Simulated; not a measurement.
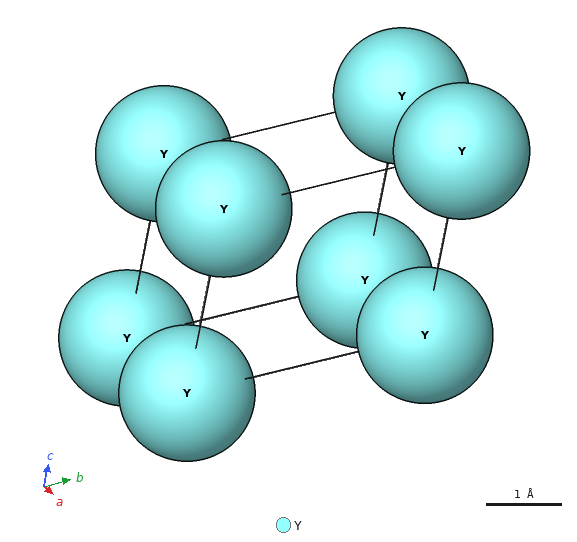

Structure drawing (spheres-only), viewed slightly off an axis. One simulation cell is outlined, and atoms on its boundary appear in each equivalent place.

Input for the calculation:
```yaml
crystal:
  lattice:
    - [0.3117966042, 2.650271136, 2.650271136]
    - [2.650271136, 0.3117966042, 2.650271136]
    - [2.650271136, 2.650271136, 0.3117966042]
  atoms:
    - { symbol: "Y", position: [0.0, 0.0, 0.0] }
basis:
  ecutwfc: 500
kpoints:
  mp_grid: { grid: [18, 18, 18] }
hamiltonian:
  xc: r2scan
scf:
  occupations: { method: gaussian, width: 0.15 }
output:
  forces: true
  stress: true
  eigenvalues: true
  write_density: true
  write_potential: true
  elf: true
  volumetric_format: npy
```
Run as:
```sh
dft run input.yaml --threads 1 --pin off --max-ram 2560MiB --backend cpu --events-out ev --progress --plain --runs-dir out
```

Method used: DFT r2SCAN, scalar-relativistic, plane waves, PAW. It ran with a 500 eV plane-wave basis, an 18×18×18 grid in reciprocal space, Gaussian smearing of 0.15 eV, no spin polarisation.

### Metal or not?

No gap: in this calculation bands cross the Fermi level.

### Which way would the volume go on relaxing?

The computed pressure is 4.1 GPa (compressed: it would expand). The stress isn't hydrostatic: its largest component is 4.7 GPa in size.

Origin of the cell: a structure as deposited in the Crystallography Open Database. The cell was then strained or its atoms displaced on purpose. The program was used for an electronic-structure calculation on it.

At this level of theory the run's own cell isn't at rest (compressed, at 4 GPa), so its distances can differ from those at equilibrium, the more so the softer the solid.

Run time: the r2SCAN single point behind this took 50 s of wall time on one thread of Arm Neoverse N1, with a peak memory of 0.59 GiB. The host was shared, so the time is rough. The program was a development build.
